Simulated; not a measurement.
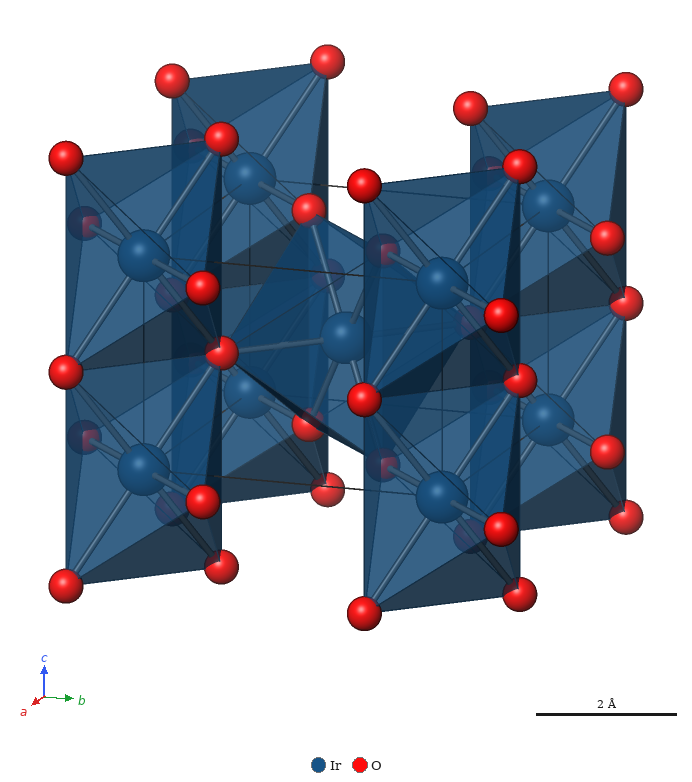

The structure as given in the input (polyhedral view of the cell of the calculation, seen slightly off an axis; polyhedra are completed across the faces of the cell). An atom can appear more than once, as a periodic image.

**IrO2: single-point calculation**

- system: IrO2 (P4₂/mnm, 6 atoms in the cell)
- method: DFT, PBE, plane waves, PAW, Ueff = 2 eV on Ir d

The structure derives from an entry of the Crystallography Open Database.

## Input file
```yaml
crystal:
  lattice:
    - [4.5396330426, 0.0, 0.0]
    - [0.0, 4.5396330426, 0.0]
    - [0.0, 0.0, 3.1744154784]
  atoms:
    - { symbol: Ir, position: [0.0, 0.0, 0.0], spin: 2.0 }
    - { symbol: Ir, position: [0.5, 0.5, 0.5], spin: 1.0 }
    - { symbol: O, position: [0.3079395644, 0.3079395644, 0.0] }
    - { symbol: O, position: [0.1920604356, 0.8079395644, 0.5] }
    - { symbol: O, position: [0.6920604356, 0.6920604356, 0.0] }
    - { symbol: O, position: [0.8079395644, 0.1920604356, 0.5] }
basis:
  ecutwfc: 420
  ecutrho_ratio: 4
kpoints:
  mp_grid: { grid: [6, 6, 8] }
hamiltonian:
  xc: pbe
  hubbard: { sites: [{ species: Ir, l: d, u_eff: 2.0 }] }
scf:
  occupations: { method: gaussian, width: 0.05 }
  max_iter: 75
output:
  forces: true
  stress: true
```

Launch command:
```bash
dft run input.yaml --threads 4 --pin off --max-ram 7168MiB --backend cpu --events-out ev --progress --plain --runs-dir out
```

## Log
```
Error: inconsistent input (magnetization.spin_polarized): false but per-atom `spin:`, `per_species`, `initial_magnetization`, `magnetic_field`, or `spin_locking` is set
```

## What the run reported

| quantity | value |
| --- | --- |
| outcome | refused by the program |
| space group (tolerance 0.01 Å) | P4₂/mnm (136) |
| hardware | 4 threads of Arm Neoverse V1, 24 GiB of memory available, shared host |

A setting was made wrong on purpose: a moment without spin polarisation (`magnetization` and `crystal.atoms[0].spin`). The program refused the input: “inconsistent input (magnetization.spin_polarized): false but per-atom `spin:`, `per_species`, `initial_magnetization`, `magnetic_field`, or `spin_locking` is set”

Cost: the run behind this (6 atoms in its input) lasted 0.03 s of wall time on 4 threads of Arm Neoverse V1. The machine was shared, so the time is rough. The program was a development build.
